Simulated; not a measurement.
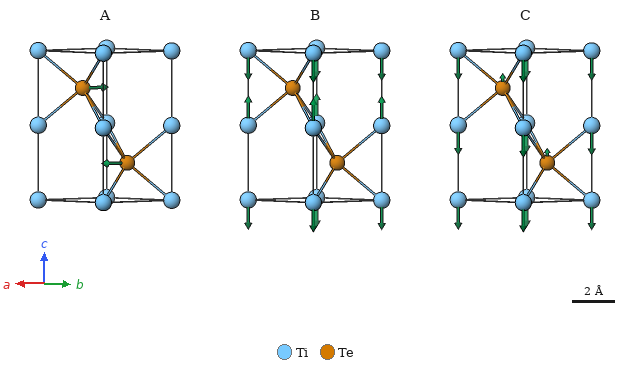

Modes of crystalline TiTe, space group P6₃/mmc (No. 194), at the zone centre (one member of each degenerate set). The green arrows are the displacements of the atoms (eigenvector over the root of the mass), of arbitrary overall length and sign. The picture is a ball-and-stick view of the cell of the calculation, seen from a free direction.

The calculation used DFT PBE, scalar-relativistic, plane waves, PAW.

The frequencies depend somewhat on the k-mesh and the smearing.

Give the symmetry species and the selection rules of each.

Answer. A is E₂g, Raman-active by symmetry (123 cm⁻¹). B is B₂u, silent by symmetry (neither infrared- nor Raman-active) (232 cm⁻¹). C is A₂u, infrared-active by symmetry (211 cm⁻¹). The crystal has a centre of inversion, so no mode is both. In a metal the free carriers screen the infrared response.

Time and hardware: the PBE phonon run behind this needed 10 min (wall time) on one thread of Intel Xeon at 2.7 GHz, with a peak memory of 1.8 GiB. The host was shared with other jobs. The program was a development build.
